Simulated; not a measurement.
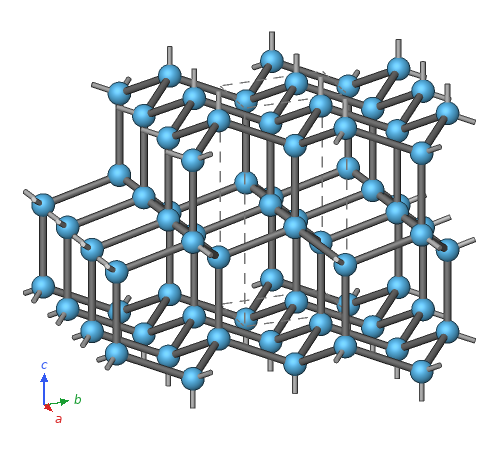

The picture shows a finite piece of the underlying net of a crystal structure, nodes on the atoms' positions. Nodes are coloured by topological kind. Edges to nodes outside the piece are drawn as stubs.

### Describe the net.

A uninodal 4-connected, three-periodic net. It is the lon net, known from lonsdaleite, wurtzite and tridymite.

### Give point symbol and coordination sequence.

6⁶, sequence 4, 12, 25, 44, 67.

The net was derived as follows. System GaP (space group P6_3mc, No. 186); source of the atomic positions: the input geometry of an electronic-structure calculation (not necessarily at equilibrium). Bonds are taken as Ga–P below 2.7 Å. Atoms with one bond or none are removed and atoms with two bonds are replaced by edges, until no such atom is left. Ga and P are 4-connected nodes.

Cost: the calculation behind this (4 atoms in its input) took 52 s of wall time on 2 threads of Arm Neoverse V2, with a peak memory of 0.63 GiB. The host was shared, and the program was a development build.
